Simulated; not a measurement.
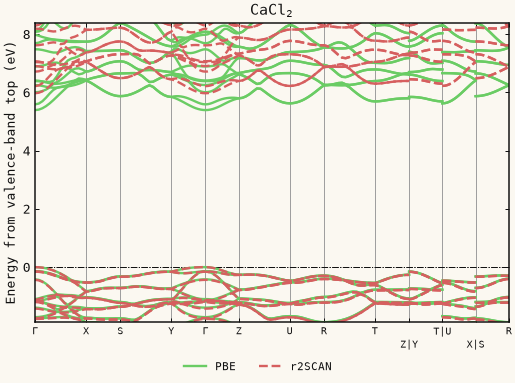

Band structures of CaCl₂, space group Pnnm (No. 58), 6 atoms in the cell (a = 6.24 Å, b = 6.43 Å, c = 4.20 Å, α = 90.00°, β = 90.00°, γ = 90.00°), by two methods on the same cell. Each is counted from its own valence-band top.

How do the methods compare?

PBE gives a gap of 5.39 eV along the path and r2SCAN gives a gap of 5.97 eV along the path. Over the top 3 filled bands the two differ by 0.01 eV on average.

Settings. PBE: built-in PAW, no spin polarisation, no spin-orbit coupling, 5×4×6 k mesh, 420 eV cutoff, Fermi-Dirac smearing of 0.05 eV. r2SCAN: built-in PAW, no spin polarisation, no spin-orbit coupling, 5×4×6 k mesh, 500 eV cutoff, Fermi-Dirac smearing of 0.05 eV.

In reduced coordinates of the cell that was run, X is (0, 0, 0.5), S is (0.5, 0, 0.5), Y is (0.5, 0, 0), Z is (0, 0.5, 0), U is (0, 0.5, 0.5), R is (0.5, 0.5, 0.5) and T is (0.5, 0.5, 0). LDA, GGA and most meta-GGA functionals understate gaps. r2SCAN: the PAW data sets were made with another functional.

Wall times with 6 atoms in the input: PBE band structure, 53 s; r2SCAN band structure, 2.3 min. They ran on 2 threads of Intel Xeon at 2.5 GHz (Skylake/Cascade Lake). The times give a sense of scale, and aren't a controlled comparison. The hosts were shared, and the program was a development build.
